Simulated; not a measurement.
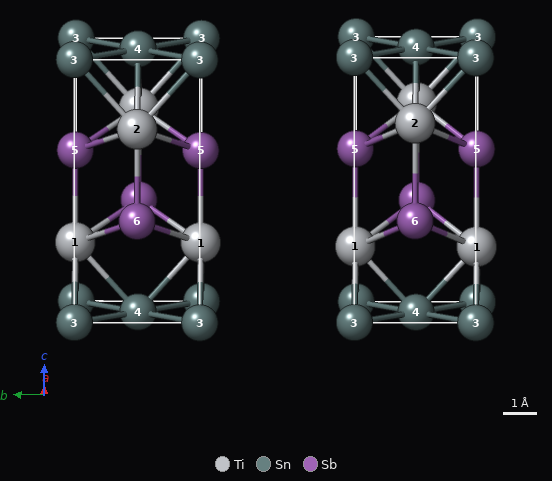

Two geometries of crystalline TiSnSb (a generated structure, set up in P4/nmm) (coarse preliminary run), drawn at one scale. One is the start of a relaxation, the other its converged end. The picture is a ball-and-stick view of the cell of the calculation, seen from a free direction.

The calculation used an electronic-structure code, DFT PBEsol, scalar-relativistic, plane waves, PAW. (plane-wave cutoff 420 eV; k-point mesh 6 × 6 × 4; occupations gaussian; smearing width 0.1 eV; no spin polarisation; cell and atoms relaxed; force threshold 0.05 eV/Å; at most 60 steps)

Which one is relaxed?

Answer. The left one is the relaxed one. Case: Ge → Sn on all its sites, cell and atoms relaxed. The largest moves relative to the cell, 0.14 Å, are those of Ti1 and Ti2. Ti1 goes along +c. Largest moves by element: Ti 0.14 Å, Sb 0.01 Å. Sn stays in place. Cell: a = b 3.787 → 3.915 Å (+3.4 %), c 8.395 → 8.329 Å (−0.8 %). Volume +6.0 %. Some distances before and after: Ti1–Sb5 3.094 → 2.917 Å, Ti1–Sn3 2.812 → 2.946 Å, Sn3–Sn4 2.678 → 2.768 Å, Ti1–Sb6 2.912 → 2.946 Å. Among the angles between lasting bonds that change: Ti1–Sb6–Ti1 133.8° → 139.9°, Ti1–Sb6–Ti2 113.1° → 110.0°, Ti1–Sb6–Ti1 81.1° → 83.3°. The space group stays P4/nmm (No. 129). After 3 accepted moves (4 points after the start) the energy has fallen by 0.471 eV per cell of the calculation. The largest force component goes from 1.8 to 0.019 eV/Å. Pressure: 7.60 GPa at the start and −0.02 GPa at the end. The SCF was repeated once at an unchanged geometry on a basis and grid sized afresh for the cell, which shifted the energy by 2.5 meV per cell of the calculation at most. The run took 67 s on 1 thread of Arm Neoverse V1, on a shared host, peak memory 0.49 GiB.
